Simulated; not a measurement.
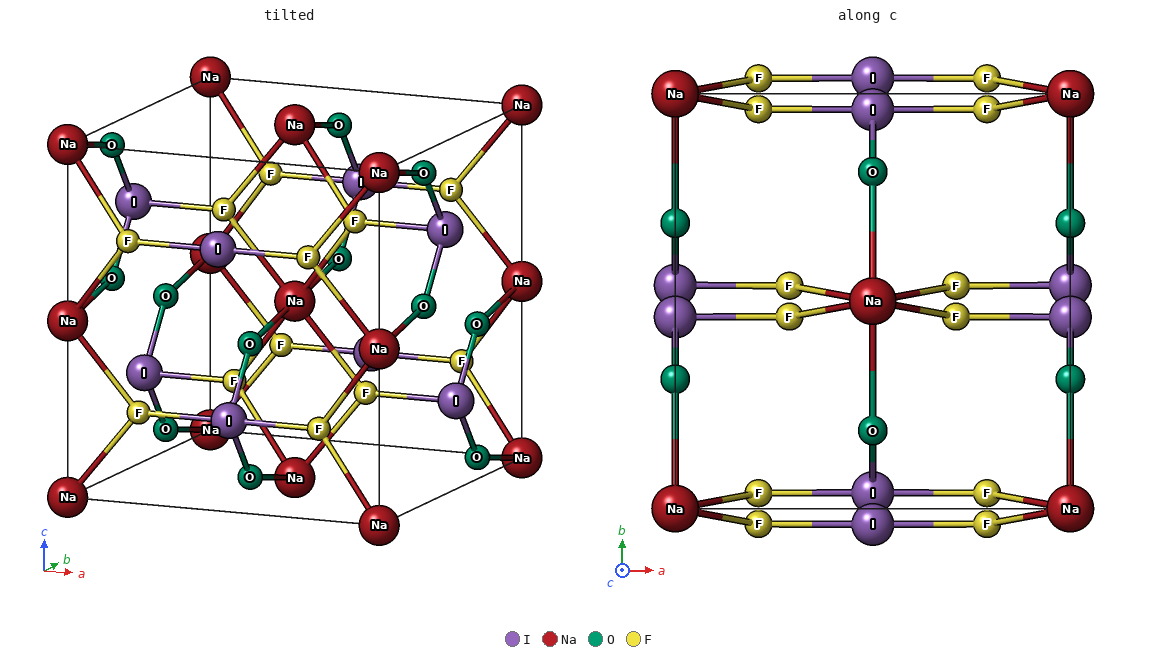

The image is a ball-and-stick drawing of a crystal, viewed slightly off an axis and along the c axis. The lines enclose the conventional unit cell; boundary atoms appear with their images. Cell: a = 7.02 Å, b = 7.37 Å, c = 7.44 Å, α = 90.00°, β = 90.00°, γ = 90.00°.

The picture shows a measured structure from the Crystallography Open Database, scaled to 103.9 % of the listed volume; the geometry isn't optimised. A calculation with the program used it as input.

Q: Caption:

A: The structure is one of NaIO₂F₂. The atoms follow space group Cmcm (No. 63); the Bravais lattice is base-centred orthorhombic. Counting shared atoms by their share gives 4 Na, 4 I, 8 O, 8 F, or 24 atoms. Each I atom has two O and two F (about 1.8 Å to O, 2.0 Å to F) around it. Each Na atom is coordinated by four F and two O in a distorted octahedral arrangement (about 2.4 Å to F, 2.3 Å to O). The coordination shell of O holds one I and one Na in a bent arrangement (about 1.8 Å to I, 2.3 Å to Na). The neighbours of F are two Na and one I (about 2.4 Å to Na, 2.0 Å to I). With all bonds counted the structure is a three-dimensional framework. Leaving out the bonds to Na, what remains is separate IO2F2 groups.

Results below were computed with DFT, PAW plane waves, PBE; the settings were E_cut = 420 eV, k-points about 0.25 Å⁻¹ apart, Fermi-Dirac smearing of 0.1 eV, no spin polarisation.

Q: Is the electronic structure metallic or gapped?

A: An insulator at this level, with a gap of 4.63 eV on the k-mesh.

Q: What Bader charges do the atoms carry?

A: Na +0.90 e; I +2.72 e; O -1.09 e; F -0.72 e.

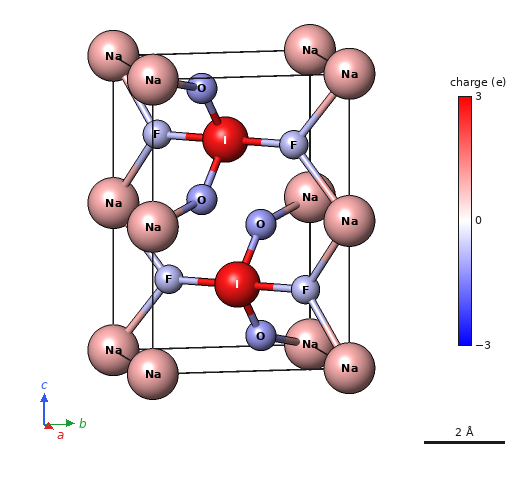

The atoms coloured by those charges. The run's cell of 12 atoms is drawn, so axes and origin can differ from the first picture.

Q: Is this an equilibrium geometry for the method given?

A: No. The largest force is 0.64 eV/Å. The pressure is 3.0 GPa, so the cell would expand. The stress isn't hydrostatic: its largest component is 4.3 GPa in size.

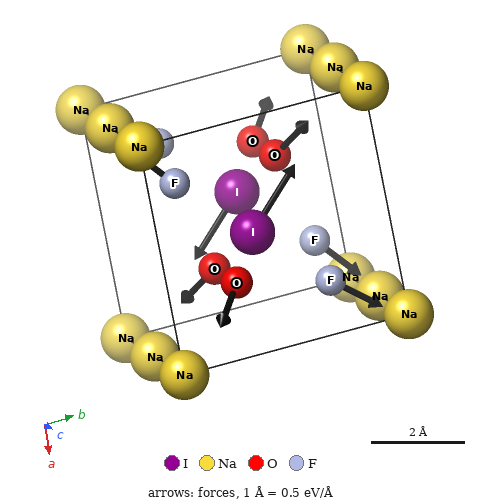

The forces as arrows. The run's cell of 12 atoms is drawn, so axes and origin can differ from the first picture.

Time and hardware: the run behind this (12 atoms in its input) took 2.3 min of wall time on one thread (processor not recorded). The program was a development build.
